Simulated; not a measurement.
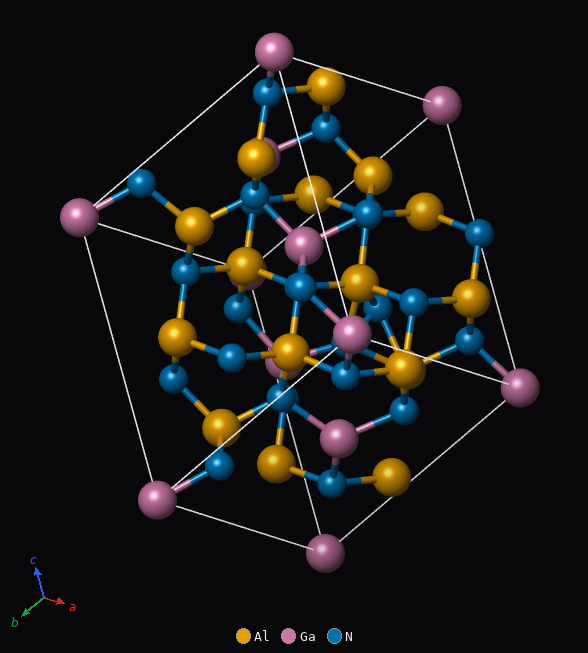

This ball-and-stick model is shown from a general direction. Atoms at the boundary of the simulation cell (the box) are drawn once for each face, edge or corner they touch. Cell: a = 7.454 Å, b = 7.459 Å, c = 8.097 Å, α = 115.35°, β = 115.33°, γ = 94.05°.

What can be read from this drawing?

Chemical formula Al₁₂Ga₄N₁₇. The space group is P1: only translations remain. It has 33 atoms to the cell (12 Al, 4 Ga, 17 N). Ga is surrounded by four N in a distorted tetrahedral arrangement at about 1.8 to 2.0 Å. The bonds build a three-dimensional framework.

Source of the structure: a structure listed in the Materials Project, repeated into a supercell with a point defect put in. The atoms were relaxed in a fixed cell with the program, DFT PBE, scalar-relativistic, plane waves, PAW.

Time and hardware: the PBE relaxation behind this (33 atoms in its input) took 76 s (wall time) on 4 threads of Intel Xeon at 2.5 GHz (Skylake/Cascade Lake), with a peak memory of 1.1 GiB. The host was shared with other jobs. The program was a development build.
